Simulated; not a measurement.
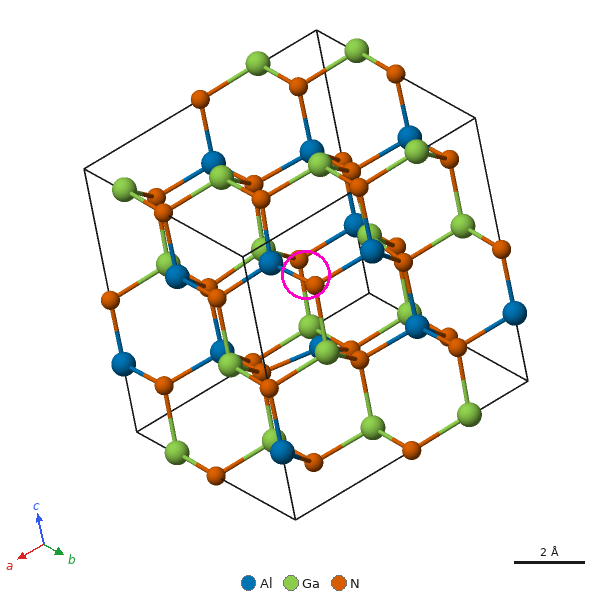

A ball-and-stick rendering, viewed from a general direction. Atoms at the boundary of the supercell (the box) are drawn once for each face, edge or corner they touch. The host is AlGaN₂, in a cell of 32 sites, and the cell carries a charge of +2. A ring marks the defect's site.

Question: What kind of defect was put in?

Answer: A nitrogen vacancy. Around the empty site lie two Ga and two Al at about 2.1 Å.

Calculation details: DFT PBE, scalar-relativistic, plane waves, PAW; an energy cutoff of 420 eV, k-grid 2×2×2, Gaussian smearing of 0.01 eV, collinear spins.

Question: Is there a net spin in the supercell?

Answer: Yes, a net moment of 1.0 μB per cell in this solution.

The atoms were relaxed in the host's cell with the program, DFT PBE, scalar-relativistic, plane waves, PAW.

Timing: the PBE relaxation behind this (31 atoms in its input) took 22 s on 4 threads of Intel Xeon Platinum 8581C (Emerald Rapids), with a peak memory of 1.3 GiB. The machine was shared, and the program was a development build.
